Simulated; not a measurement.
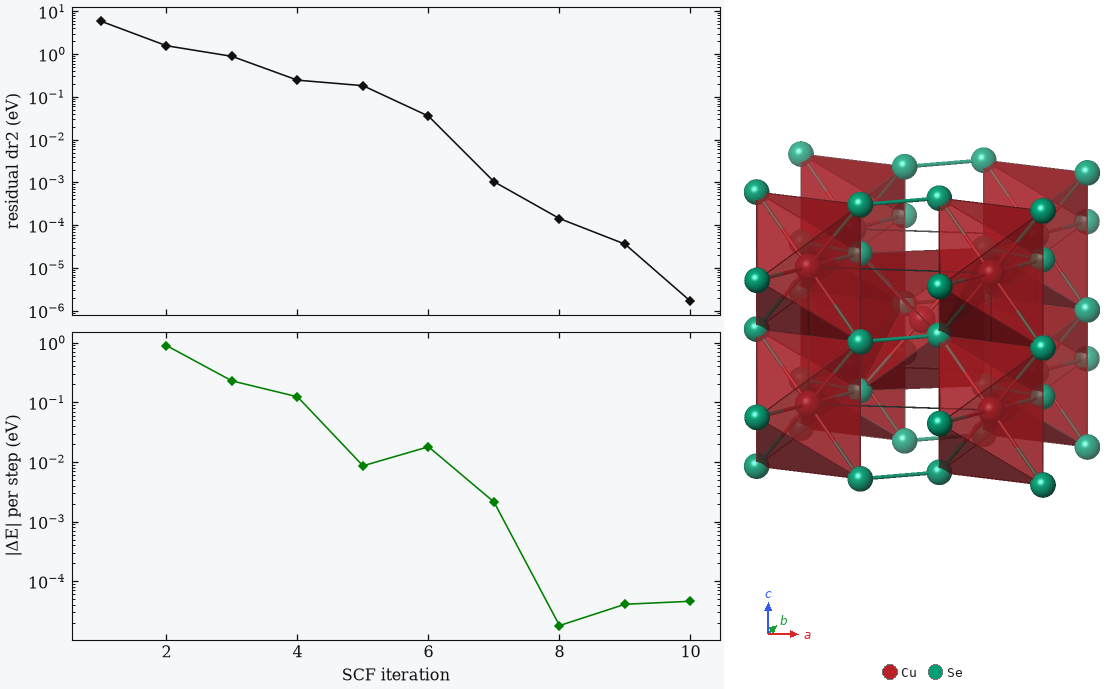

Beside the plot: the structure in its conventional cell.

The plot shows the SCF iterations of a calculation: density residual dr2, step-to-step change of the Harris–Foulkes energy.

CuSe₂ (6 atoms in the cell), run with an electronic-structure code.

```
crystal:
  lattice:
    - [4.9965406519, 0.0, 0.0]
    - [0.0, 6.126685026, 0.0]
    - [0.0, 0.0, 3.730482523]
  atoms:
    - { symbol: Cu, position: [0.0, 0.0, 0.0] }
    - { symbol: Cu, position: [0.5, 0.5, 0.5] }
    - { symbol: Se, position: [0.8119434267, 0.6164383254, 0.0] }
    - { symbol: Se, position: [0.1880565733, 0.3835616746, 0.0] }
    - { symbol: Se, position: [0.3119434267, 0.8835616746, 0.5] }
    - { symbol: Se, position: [0.6880565733, 0.1164383254, 0.5] }
basis:
  ecutwfc: 420
kpoints:
  mp_grid: { grid: [6, 6, 8] }
hamiltonian:
  xc: pbe
  dispersion: d3bj
  pseudopotentials: { kind: paw_fr }
scf:
  occupations: { method: gaussian, width: 0.1 }
output:
  forces: true
  eigenvalues: true
  stress: true
accuracy: high
magnetization:
  noncollinear: true
  spin_orbit: true
```

Launched with:
```bash
dft run input.yaml --threads 2 --pin off --max-ram 5120MiB --backend cpu --events-out ev --progress --plain --runs-dir out
```

Q: Did the calculation converge?

A: It did not finish: the time limit cut it off after 10 iterations. The residual is still falling at the last step (down to 1.7 × 10⁻⁶).

Run time: the run behind this (6 atoms in its input) was stopped at its time limit after 96 s of wall time on 2 threads of Arm Neoverse V2, with a peak memory of 1.8 GiB. The host was shared, so the time is rough. The program was a development build.
